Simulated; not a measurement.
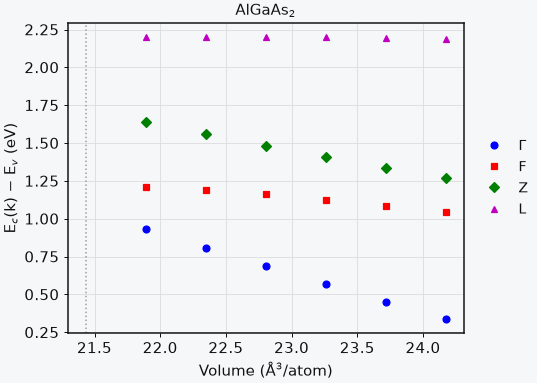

Lowest conduction level at each named k point, counted from the valence-band top at Γ. In reduced coordinates of the cell that was run, F is (0.5, 0.5, 0), Z is (0.5, 0.5, 0.5) and L is (0.5, 0, 0). One run is left out (dotted line).

System: AlGaAs₂, space group R3m, 4 atoms in the primitive cell. The cell is scaled at fixed shape and fractional positions. At 22.80 Å³/atom, a = 4.011 Å, c = 19.638 Å (hexagonal axes). Computed with an electronic-structure code: LDA, built-in PAW, no spin polarisation, no spin-orbit coupling, 8×8×8 k mesh, 420 eV cutoff.

```
       volume  Γ (eV)  F (eV)  Z (eV)  L (eV)  pressure (GPa)
21.89 Å³/atom    0.93    1.21    1.64    2.20             0.9
22.35 Å³/atom    0.81    1.19    1.56    2.20            −0.6
22.80 Å³/atom    0.69    1.16    1.48    2.20            −2.0
23.26 Å³/atom    0.57    1.12    1.41    2.20            −3.3
23.72 Å³/atom    0.45    1.08    1.34    2.19            −4.4
24.17 Å³/atom    0.34    1.04    1.27    2.19            −5.4
```

**Estimate the values at 21.44 Å³/atom.**

Fits through the other points against the logarithm of the volume give 1.06 eV at Γ (a straight line), 1.23 eV at F (a parabola), 1.71 eV at Z (a straight line) and 2.21 eV at L (a straight line). The run itself gives 1.05, 1.20, 1.72 and 2.19 eV, within 0.03 eV of the estimates.

**Which of these conduction levels is lowest, and does that change?**

The lowest is the one at Γ, over the whole range, so among these points the gap stays direct.

Spin-orbit coupling is left out, which matters for As. The PAW data sets were made with another functional. LDA, GGA and most meta-GGA functionals understate gaps. The cell comes from a database of computed structures, and whether it is the stable form of this composition wasn't checked.

Wall time of the runs with 4 atoms in the input: LDA single point (6 runs), 4 to 6.3 s each; LDA band structure, 16 s. They ran on 2 threads of Intel Xeon 6975P-C (Granite Rapids). Launch command: `dft run input.yaml --threads 2 --pin off --max-ram 5632MiB --backend cpu --events-out ev --progress --plain --runs-dir out`. The times give a sense of scale, and aren't a controlled comparison. The hosts were shared with other jobs. The program was a development build.
